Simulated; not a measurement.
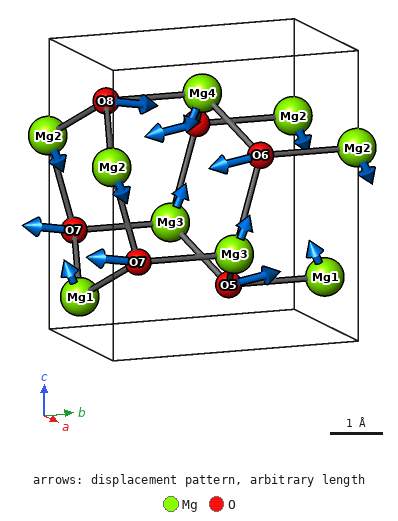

Lattice vibrations of a crystal of MgO, at the zone centre of a doubled cell. The levels lie at 151, 186 (×2), 233, 271, 326, 372, 406, 428, 430, 457, 482, 494, 498 (×2), 502 (×2), 505, 516, 532, 550 cm⁻¹. One mode is drawn. The blue arrows give the relative displacements of the atoms. The picture is a ball-and-stick view of the cell of the calculation, seen slightly off an axis.

Method: DFT PBE, scalar-relativistic, plane waves, PAW. Set-up: plane-wave cutoff 420 eV; k-point mesh 8 × 6 × 4; occupations gaussian; smearing width 0.05 eV; no spin polarisation.

Frequencies are those without the non-analytic (LO–TO) term.

Q: Which of these frequencies is the drawn mode's?

A: The level at 482 cm⁻¹. This is a non-degenerate mode, level 11 of 18, counted from below (the three translations aside). Atoms of one kind move against one another, with no net shift of any sublattice; it stretches short Mg–O bonds (2.01 Å); the kinetic energy is shared as O 66 %, Mg 34 %. It changes sign from one half of the doubled cell to the other: it belongs to the zone boundary, q = (0, 1/2, 0) in the reciprocal vectors of the undoubled cell.

Cost: the PBE phonon run behind this needed 63 s on 2 threads of Intel Xeon Platinum 8488C (Sapphire Rapids), with a peak memory of 0.62 GiB. Launch command: `dft run input.yaml --threads 2 --pin off --max-ram 5120MiB --backend cpu --events-out ev --progress --plain --runs-dir out`. The host was shared, and the program was a development build.
